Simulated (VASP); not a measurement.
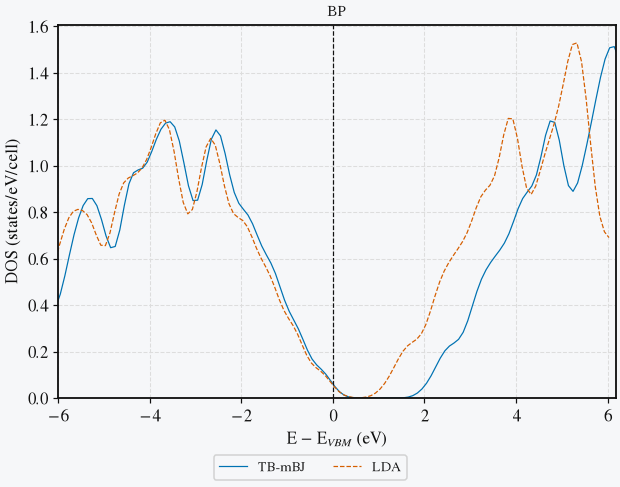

Total densities of states of zincblende BP, space group F-43m, 2 atoms in the primitive cell (cubic a = 4.521 Å), by two methods on the same cell. The DOS curves are built from the levels of the k mesh with Gaussians 0.55 eV wide, which also blur the band edges; ripples of that width can come from the mesh. Each is counted from its own valence-band top.

### How do the methods compare?

TB-mBJ gives a gap of 2.07 eV and LDA gives a gap of 1.17 eV.

Settings. TB-mBJ: VASP PAW PBE potentials, release 64 (B, P), no spin polarisation, no spin-orbit coupling, 10×10×10 k mesh, 520 eV cutoff, Gaussian smearing of 0.03 eV (VASP 6.6.1). LDA: VASP PAW LDA potentials, release 64 (B, P), no spin polarisation, no spin-orbit coupling, 10×10×10 k mesh, 520 eV cutoff, Gaussian smearing of 0.03 eV (VASP 6.6.1).

Gaps are the smallest over all k points computed. The cell was derived from a database entry in an earlier step, so it needn't be the measured one. TB-mBJ: the PAW data sets were made with another functional. TB-mBJ: this is a model potential built to give gaps, with no total energy. LDA, GGA and most meta-GGA functionals understate gaps.

Wall-clock times with 2 atoms in the input: LDA band structure, 15 s; TB-mBJ band structure, 59 s. They ran on one MPI rank of Intel Xeon Platinum 8259CL (Skylake/Cascade Lake). Launch command: `mpirun -np 1 vasp_std > vasp.out`. Each time covers all that its run computed. The hosts were shared, so the times are rough.
